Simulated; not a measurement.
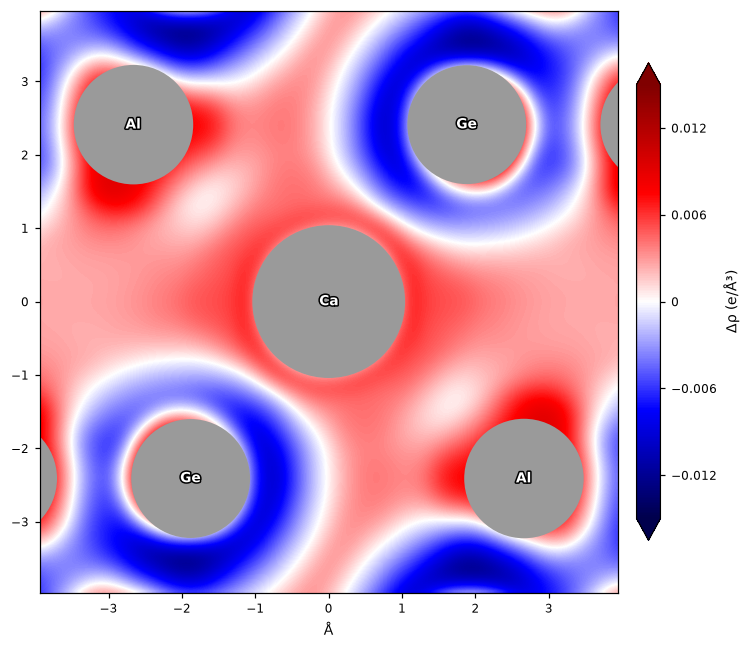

CaAl2Ge2: difference of two self-consistent densities at the same geometry, ρ(PBEsol) − ρ(r2SCAN), on the (110) plane of the conventional cell. Grey discs cover the cores, where the PAW densities can't be compared. Cores are masked to 1.0 Å (Ca), 0.8 Å (Al) and 0.8 Å (Ge).

Space group P-3m1.

Both runs: unnamed code, scalar-relativistic, plane waves and PAW, cutoffs of 420 and 500 eV, same k-points and PAW files (made with PBE).

> What differs between the two levels of theory?

Against r2SCAN, and outside the masked cores, the largest gain lies at the edge of the masked core of Al, and the largest loss, 0.012 e/Å³, lies 1.2 Å from a germanium nucleus and 1.4 Å from an aluminium one.
- Bader charges are Ca +1.42, Al +1.78 and Ge −2.49 e with r2SCAN and Ca +1.33, Al +1.59 and Ge −2.26 e with PBEsol. Among metals such charges hang on how the charge between the atoms is shared out.
- At this volume the pressure is 0 GPa with r2SCAN and −1 GPa with PBEsol.

Timing: of two timed runs behind this (inputs of 5 atoms), the shorter took 62 s of wall time and the longer 72 s, on 2 threads of Intel Xeon at 2.7 GHz. The hosts were shared, and the program was a development build.
